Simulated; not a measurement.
**Ti₂Al₆O: geometry relaxation (part 1 of 3)**

- system: Ti₂Al₆O (slab, 9 atoms in the cell)
- method: DFT, PBE, plane waves, PAW, Ueff = 40 eV on Ti d, no spin polarisation

The structure derives from an entry of the Crystallography Open Database. Some settings of this run were made unusual or wrong on purpose. The input holds or restrains some coordinates. Figures and captions count atoms from 1; the log counts them from 0 in places.

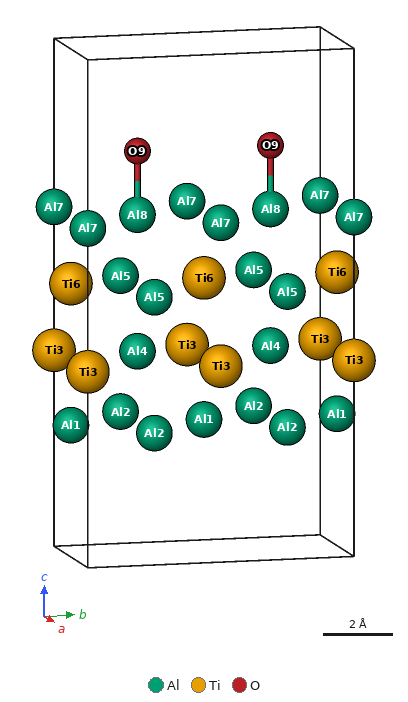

*The starting structure (ball-and-stick view of the 1 × 2 repeat of the cell, with the vacuum cut short, seen slightly off an axis; atoms are numbered from 1 in the order of the input). An atom can appear more than once, as a periodic image.*

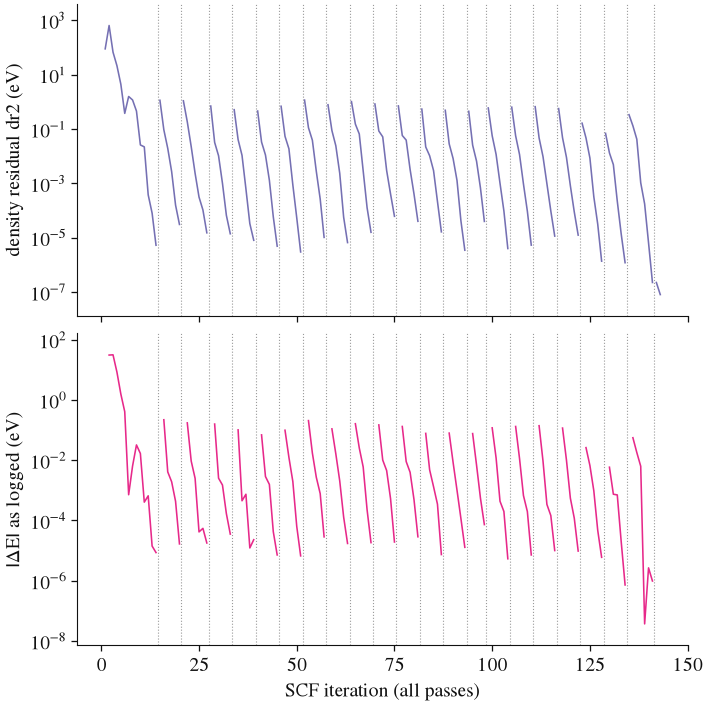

*Convergence of the self-consistent field: density residual dr2 and size of the energy change against the SCF iteration. The dotted lines part the SCF passes of the relaxation: geometry steps, rejected trials and re-solves on a re-selected basis.*

The 23 passes take 2 to 14 iterations each, 143 in all.

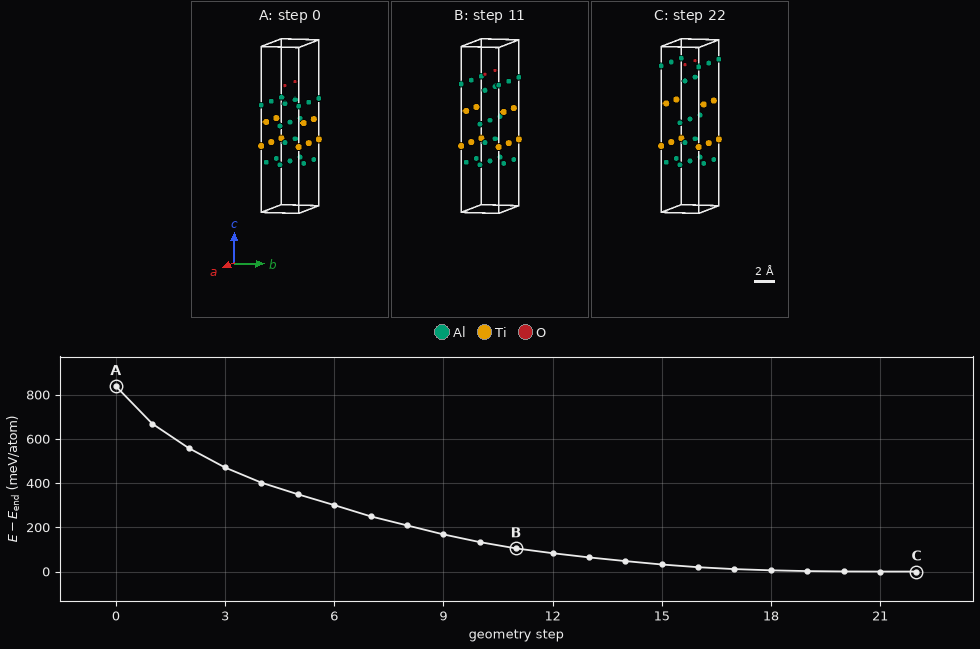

*Frames of the restrained relaxation (ball-and-stick view of the 2 × 1 repeat of the cell, with the vacuum cut short, seen slightly off an axis) above the curves, on which the letters mark them (the first geometry is step 0 here and step 1 in the log).*

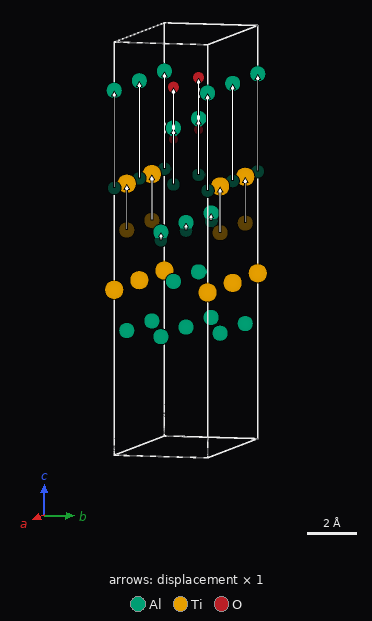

*Start (faint) and end (solid) with the displacements as white arrows, at true length (ball-and-stick view of the 2 × 1 repeat of the cell, with the vacuum cut short, seen slightly off an axis).*

Over 22 geometry steps the energy falls by 839 meV per atom. The largest force component left free by the constraints goes from 5.5 to 0.022 eV/Å. Al7 moves most: 4.06 Å. By element the largest moves are Al 4.06 Å, O 2.17 Å, Ti 1.93 Å. The lattice vectors keep their values. Distances before and after: Al8–O9 1.880 → 1.702 Å. (Atoms are counted from 1 in the order of the input.)

The input that produced these results follows, with the program's output.

## Input
```yaml
crystal:
  lattice:
    - [3.9332707214, 0.0, 0.0]
    - [0.0, 4.0077470584, 0.0]
    - [0.0, 0.0, 25.0747359971]
  atoms:
    - { symbol: Al, position: [0.5, 0.0, 0.3389866199] }
    - { symbol: Al, position: [0.0, 0.5, 0.3389866199] }
    - { symbol: Ti, position: [0.0, 0.0, 0.4145827907] }
    - { symbol: Al, position: [0.5, 0.5, 0.4227658128] }
    - { symbol: Al, position: [0.0, 0.5, 0.4992135403] }
    - { symbol: Ti, position: [0.5, 0.0, 0.5058779293] }
    - { symbol: Al, position: [0.0, 0.0, 0.5836527764] }
    - { symbol: Al, position: [0.5, 0.5, 0.5838239292] }
    - { symbol: O, position: [0.5, 0.5, 0.6587997934] }
basis:
  ecutwfc: 420
kpoints:
  mp_grid: { grid: [7, 7, 1] }
hamiltonian:
  xc: pbe
  hubbard: { sites: [{ species: Ti, l: d, u_eff: 40.0 }] }
scf:
  occupations: { method: gaussian, width: 0.1 }
  max_iter: 80
output:
  forces: true
  eigenvalues: true
relax:
  adjacent_minimum: "off"
  f_tol: 0.03
  max_steps: 70
  constraints: [{ sites: [0, 1, 2, 3] }]
efield:
  axis: 3
  dipole_correction: true
  ramp_width: 0.04
```

Launched with:
```bash
dft run input.yaml --threads 1 --pin off --max-ram 2560MiB --backend cpu --events-out ev --progress --plain --runs-dir out
```

## What the program printed
```
The last accepted step is kept in [file] (removed where the run ends without a failure and the disk answers)
Al: projections on atomic orbitals take those of the free atom [Ne] 3s2 3p1, of charge +0.00 (hamiltonian.pseudopotentials.projection_atoms); the dataset's partial waves leave at most 3.3e-8 of an orbital's norm unspanned inside its sphere
Ti: projections on atomic orbitals take those of the free atom [Ne] 3s2 3p6 3d2 4s2, of charge +0.00 (hamiltonian.pseudopotentials.projection_atoms); the dataset's partial waves leave at most 4.1e-7 of an orbital's norm unspanned inside its sphere
O: projections on atomic orbitals take those of the free atom [He] 2s2 2p4, of charge +0.00 (hamiltonian.pseudopotentials.projection_atoms); the dataset's partial waves leave at most 1.9e-8 of an orbital's norm unspanned inside its sphere
Engine: dft, x86_64-unknown-linux-gnu
Pseudopotentials: kind: paw
Pseudopotential: Al, paw, valence charge 3, recommended cutoff 420 eV (normal), Al.paw
Pseudopotential: Ti, paw, valence charge 12, recommended cutoff 420 eV (normal), Ti.paw
Pseudopotential: O, paw, valence charge 6, recommended cutoff 420 eV (normal), O.paw
Functional definition: PBE
  parameter kappa = 0.804
  parameter beta = 0.06672455060314922
  exchange = pbe_x(kappa = kappa, mu = beta*pi^2/3)
  correlation = pbe_c(beta = beta)
Crystal: 9 atoms, lattice volume = 395.267 Å³
Basis set: ecut = 420 eV, 7743 PW (Γ), exchange–correlation on 54×54×360 points (8 copies of the dense FFT grid, shifted against one another)
Bands: 33, of which v1, the nominal top of the filled ones, is band 24 counted from 1 (23 counted from 0)
Symmetry: 4 space group operations
Space group: Pmm2 (ITA 25), of the structure as read, at distance tolerance 7.3e-5 Å
k-points: 16 of 49
Non-local potential: Al, projectors of the file, l = 0: 2, l = 1: 2, l = 2: 1
Non-local potential: Ti, projectors of the file, l = 0: 3, l = 1: 2, l = 2: 3, l = 3: 1
Non-local potential: O, projectors of the file, l = 0: 2, l = 1: 2, l = 2: 1
PAW form: soft (Blöchl's): semilocal exchange-correlation on the pseudo side does not see the compensation charge
PAW one-centre angular grid: Al, 110 points (default); XC on 64 Gauss nodes
PAW one-centre angular grid: Ti, 590 points (default); XC on 64 Gauss nodes
PAW one-centre angular grid: O, 110 points (default); XC on 64 Gauss nodes
Initial density: superposition of atomic densities (neutral atoms: chi_scale 0, normalization atom)
Initial wavefunctions: pseudopotential atomic-orbital guess
Functional: x = pbe(κ = 0.804, μ = 0.2195149727645171), c = pbe(β = 0.06672455060314922)
SCF iter   1: F=—  HF=-8754.010087 eV  |F-HF|=—  |Δ(HF+E_count)|=         —  Δρ=8.66e-2  dr2=8.84e1  ethr=3.10e-3  p=-0.000 e·Å  D=-7.91e-7 V/Å  ΔV_dip=0.00 eV  dr2_dipole=1.04e1  V_vac-E_F(+/−)=5.61/5.61 eV  ⟨swp⟩=15.3  Hψ=3976  notcnv=0  defer=1
efield: sawtooth ramp at fractional position 0.9789 (placed from the atoms, in the widest stretch of the axis that holds none; the zero of the levels goes with the place), width 0.0400; the density the first Hamiltonian is built on has a dipole p = -0.000 e·Å; the dipole correction subtracts the counter field D = -7.91e-7 V/Å, which shifts the + side's vacuum level by +0.00 eV against the − side's; the planar-averaged density in the ramp window peaks in size at 1.6e-6 e/Å³
preconditioner: auto → LDOS  [metal: Δε(μ)=0.095 eV  Ē_g=7.101 eV  σ=0.100 eV  W_gap=0.43  n_scr=50 (ndim 8)  ℏωp=10.2 eV  f_vac=0.539  D(μ)=2.90/eV (n_scr^D=8)  β→1.0]
SCF iter   2: F=—  HF=-8785.159122 eV  |F-HF|=—  |Δ(HF+E_count)|=    3.11e1  Δρ=1.95e-1  dr2=6.38e2  ethr=3.10e-3  p=-0.691 e·Å  D=-3.16e-1 V/Å  ΔV_dip=7.93 eV  dr2_dipole=1.77e2  V_vac-E_F(+/−)=12.15/4.22 eV  ⟨swp⟩=20.2  Hψ=5927  notcnv=0  defer=98  recentre
SCF iter   3: F=—  HF=-8753.484621 eV  |F-HF|=—  |Δ(HF+E_count)|=    3.17e1  Δρ=6.64e-2  dr2=6.68e1  ethr=3.10e-3  p=0.095 e·Å  D=4.34e-2 V/Å  ΔV_dip=-1.09 eV  dr2_dipole=1.41e1  V_vac-E_F(+/−)=4.08/5.16 eV  ⟨swp⟩=11.6  Hψ=4037  notcnv=0  defer=57
SCF iter   4: F=—  HF=-8745.019667 eV  |F-HF|=—  |Δ(HF+E_count)|=    8.46e0  Δρ=2.75e-2  dr2=2.13e1  ethr=3.10e-3  p=-0.073 e·Å  D=-3.35e-2 V/Å  ΔV_dip=0.84 eV  dr2_dipole=8.06e0  V_vac-E_F(+/−)=5.58/4.74 eV  ⟨swp⟩=6.9  Hψ=1841  notcnv=0  defer=50
SCF iter   5: F=—  HF=-8743.439255 eV  |F-HF|=—  |Δ(HF+E_count)|=    1.58e0  Δρ=1.29e-2  dr2=4.44e0  ethr=3.10e-3  p=-0.224 e·Å  D=-1.03e-1 V/Å  ΔV_dip=2.57 eV  dr2_dipole=1.71e0  V_vac-E_F(+/−)=7.11/4.54 eV  ⟨swp⟩=5.3  Hψ=1189  notcnv=0  defer=44
SCF iter   6: F=—  HF=-8743.030736 eV  |F-HF|=—  |Δ(HF+E_count)|=   4.09e-1  Δρ=6.15e-3  dr2=3.76e-1  ethr=3.10e-3  p=-0.361 e·Å  D=-1.65e-1 V/Å  ΔV_dip=4.15 eV  dr2_dipole=3.43e-2  V_vac-E_F(+/−)=8.46/4.31 eV  ⟨swp⟩=5.5  Hψ=1448  notcnv=0  defer=47
SCF iter   7: F=—  HF=-8743.030022 eV  |F-HF|=—  |Δ(HF+E_count)|=   7.14e-4  Δρ=8.50e-3  dr2=1.57e0  ethr=7.84e-4  p=-0.383 e·Å  D=-1.75e-1 V/Å  ΔV_dip=4.40 eV  dr2_dipole=5.27e-1  V_vac-E_F(+/−)=8.60/4.20 eV  ⟨swp⟩=4.1  Hψ=1002  notcnv=0  defer=46  recentre
SCF iter   8: F=—  HF=-8743.036424 eV  |F-HF|=—  |Δ(HF+E_count)|=   6.40e-3  Δρ=9.02e-3  dr2=1.17e0  ethr=7.84e-4  p=-0.326 e·Å  D=-1.49e-1 V/Å  ΔV_dip=3.74 eV  dr2_dipole=3.98e-1  V_vac-E_F(+/−)=8.05/4.31 eV  ⟨swp⟩=3.6  Hψ=791  notcnv=0  defer=45
SCF iter   9: F=—  HF=-8743.004271 eV  |F-HF|=—  |Δ(HF+E_count)|=   3.22e-2  Δρ=5.50e-3  dr2=4.57e-1  ethr=7.84e-4  p=-0.337 e·Å  D=-1.54e-1 V/Å  ΔV_dip=3.87 eV  dr2_dipole=1.55e-1  V_vac-E_F(+/−)=8.14/4.27 eV  ⟨swp⟩=1.4  Hψ=620  notcnv=0  defer=44
SCF iter  10: F=—  HF=-8742.987543 eV  |F-HF|=—  |Δ(HF+E_count)|=   1.67e-2  Δρ=1.37e-3  dr2=2.60e-2  ethr=7.84e-4  p=-0.351 e·Å  D=-1.61e-1 V/Å  ΔV_dip=4.03 eV  dr2_dipole=8.02e-3  V_vac-E_F(+/−)=8.26/4.23 eV  ⟨swp⟩=1.6  Hψ=504  notcnv=0  defer=44
SCF iter  11: F=—  HF=-8742.987138 eV  |F-HF|=—  |Δ(HF+E_count)|=   4.05e-4  Δρ=1.30e-3  dr2=2.21e-2  ethr=5.41e-5  p=-0.358 e·Å  D=-1.64e-1 V/Å  ΔV_dip=4.11 eV  dr2_dipole=6.74e-3  V_vac-E_F(+/−)=8.32/4.22 eV  ⟨swp⟩=2.4  Hψ=769  notcnv=0  defer=44
SCF iter  12: F=—  HF=-8742.986481 eV  |F-HF|=—  |Δ(HF+E_count)|=   6.57e-4  Δρ=2.46e-4  dr2=3.81e-4  ethr=4.60e-5  p=-0.355 e·Å  D=-1.63e-1 V/Å  ΔV_dip=4.08 eV  dr2_dipole=5.80e-5  V_vac-E_F(+/−)=8.30/4.22 eV  ⟨swp⟩=1.4  Hψ=540  notcnv=0  defer=43
SCF iter  13: F=—  HF=-8742.986496 eV  |F-HF|=—  |Δ(HF+E_count)|=   1.41e-5  Δρ=6.79e-5  dr2=8.09e-5  ethr=7.93e-7  p=-0.355 e·Å  D=-1.63e-1 V/Å  ΔV_dip=4.08 eV  dr2_dipole=3.19e-5  V_vac-E_F(+/−)=8.30/4.22 eV  ⟨swp⟩=2.6  Hψ=788  notcnv=0  defer=43
SCF iter  14: F=-8742.986504 eV  HF=-8742.986504 eV  |F-HF|=3.78e-7  |Δ(HF+E_count)|=   8.55e-6  Δρ=2.77e-5  dr2=5.35e-6  ethr=4.69e-8  p=-0.355 e·Å  D=-1.63e-1 V/Å  ΔV_dip=4.07 eV  dr2_dipole=8.84e-7  V_vac-E_F(+/−)=8.30/4.22 eV  ⟨swp⟩=27.8  Hψ=5344  notcnv=0
SCF 1 converged in 14 iterations: F = -8742.986504 eV  dr2 = 5.35e-6
  greatest PAW one-centre occupation: 1.000 electrons in one spin orbital (limit 2), on the Ti atom at site 2 (counted from 0), in its partial waves of l = 0
relax step   1: F+E_penalty+E_count = -8742.98650443 eV  Δ(F+E_penalty+E_count) = +0.000e0 eV  max|allowed force component| = 5.523e0 eV/Å  Δτ_max = 0.0000 Å  (14 SCF iters, dr2 threshold 2.25e-5 eV, accepted)
Initial density: handed on by an earlier stage of this run
Initial wavefunctions: those handed on with the density
iter 1 solved again at ethr=2.39e-3 eV; its pass at ethr=3.10e-3 eV (dr2=1.15e0 eV) is discarded
```

Timing: the run behind this (9 atoms in its input) took 5.2 min on one thread of Intel Xeon 6975P-C (Granite Rapids), with a peak memory of 0.74 GiB. The host was shared, and the program was a development build.
